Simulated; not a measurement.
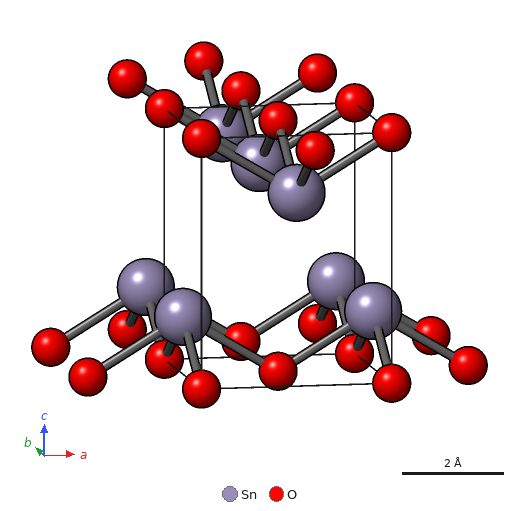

Reference structure: crystalline SnO (set up in P4/nmm). Style: ball-and-stick. Shown: the cell of the calculation, repeated 1 × 2 × 1 with one cell outlined, slightly off an axis.

All numbers below come from DFT PBE, scalar-relativistic, plane waves, PAW. Settings: plane-wave cutoff 420 eV; k-point mesh 10 × 10 × 8; occupations gaussian; smearing width 0.01 eV; no spin polarisation.

Now this is done to it. Biaxial strain in the a–b plane, −6.0 %, is applied. The c axis and the atoms are relaxed.

**What does the calculation give for the changed structure?**

Cell: a = b 3.868 → 3.636 Å (−6.0 %), c 5.066 → 5.442 Å (+7.4 %). Volume −5.1 %. The largest moves relative to the cell, 0.009 Å, are those of Sn atoms. O stays in place. Some distances before and after: O–Sn 2.255 → 2.199 Å. The space group stays P4/nmm (No. 129). The energy rises by 74.0 meV per atom. Pressure: 0.0 GPa before, 7.3 GPa after. The principal stresses (compression positive) are 0.0 GPa along c and 11.0 GPa across it. The gap on the k-mesh: 0.50 eV before, 0.25 eV after.

Drawn alike, the variant:

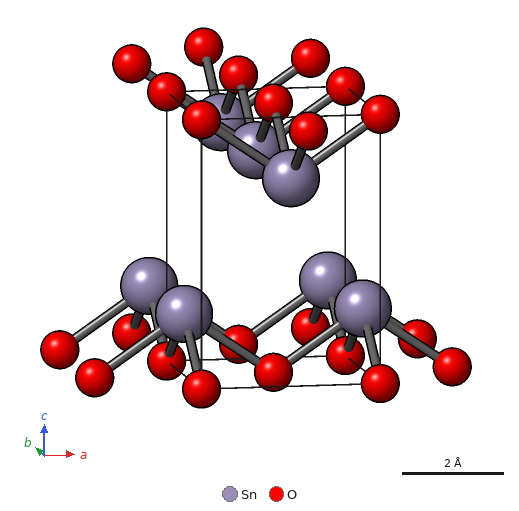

Limits of the set-up: without a dispersion correction the spacing of layers or molecules that only dispersion holds together is unreliable.

Wall times with 4 atoms in the input, where recorded: PBE single point, 6.8 s on one thread of Intel Xeon Platinum 8488C (Sapphire Rapids); PBE cell relaxation, 68 s on one thread of Intel Xeon 6975P-C (Granite Rapids). Each time covers all that its run computed. The hosts were shared, and the program was a development build.
